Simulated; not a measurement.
**TaN: density, localisation and related maps**

```
Ta N
1.0
    -1.41175    2.51133    0.00000
     0.00000    0.00000    2.88300
     2.93800    0.06610    0.00000
Ta N
1 1
Direct
  0.66667 0.50000 0.33333
  0.00000 0.00000 0.00000
```

Space group Pm; changed on purpose from its base cell (strain +0.0450 x Voigt [0, 0, 0, 0, 0, 1], atoms carried along).

Theory: DFT r2SCAN, scalar-relativistic, plane waves, PAW.

The density is the valence pseudo-density of a PAW calculation; it isn't the true density close to the nuclei.

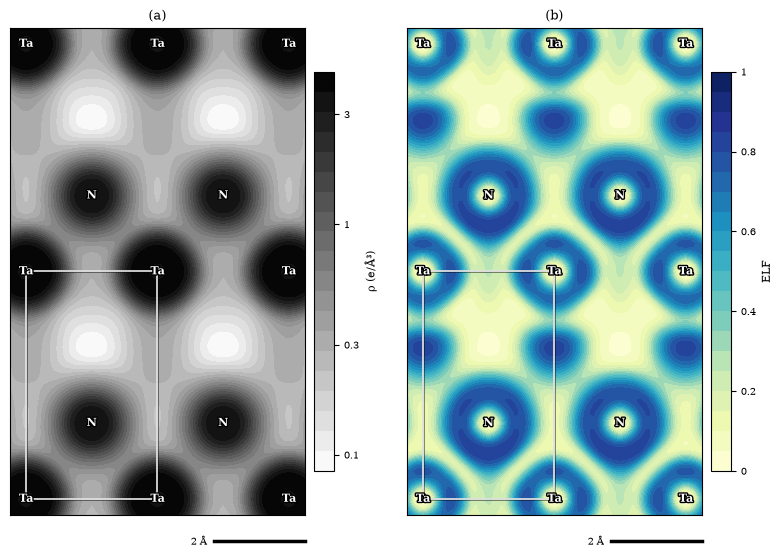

Figure 1. (a) valence electron density; (b) electron localisation function on the (101) plane of the conventional cell.

> What do the fields say about this system?

The section cuts through Ta and N sites.
Ta–N (2.20 Å): ρ at the midpoint is about 0.57 e/Å³; the ELF peaks at about 0.80 in the valence shell of N, 0.7 Å from its nucleus, and is about 0.20 at the midpoint: no localised pair shows between them.
Ta–Ta (2.88 Å): the density is about 0.29 e/Å³ at the midpoint; the ELF is about 0.25 at the midpoint; no shared electron pair shows on this line.
Between the atoms the lowest density in this plane is 0.09 e/Å³.
The ELF has a maximum of about 0.85 in the space between the atoms, on no atom or two-centre bond.
The features right at Ta lie inside the PAW spheres, where the map follows smoothed inner orbitals and isn't to be read closely.

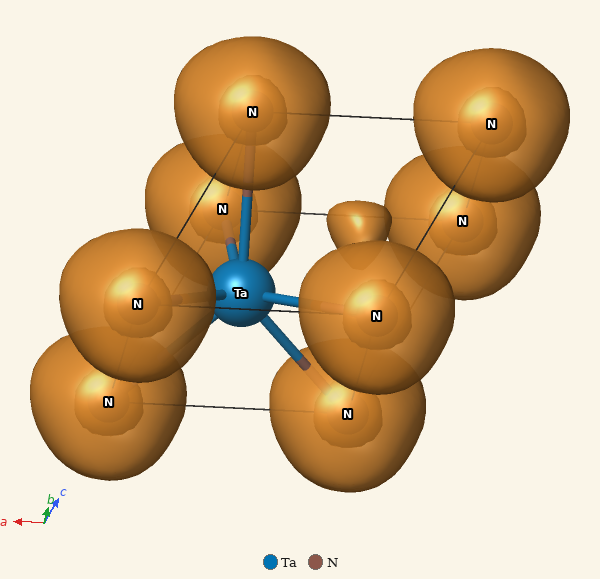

Figure 2. Isosurface of the ELF at 0.65 (orange), seen at an oblique angle. Only the valence region is drawn (cores and ρ < 0.01 e/Å³ removed). Sticks mark near contacts.

> What do the ELF domains correspond to?

The ELF exceeds this value in one region wrapped around N (its valence shell) and one pocket between the atoms, centred on no nucleus (multi-centre or interstitial), counted in one cell of 2 atoms. Any copies at cell faces, edges or corners count once.

> Does the calculation make it a metal, or give it a gap?

It has no gap at the Fermi level in this calculation; for some compounds with open d or f shells that is a failure of the functional, or of the magnetic order tried, and not a property.

Timing: the r2SCAN single point behind this (2 atoms in its input) took 47 s of wall time on one thread of Intel Xeon 6975P-C (Granite Rapids), with a peak memory of 0.95 GiB. Launch command: `dft run input.yaml --threads 1 --pin off --max-ram 2560MiB --backend cpu --events-out ev --progress --plain --runs-dir out`. The host was shared with other jobs. The program was a development build.
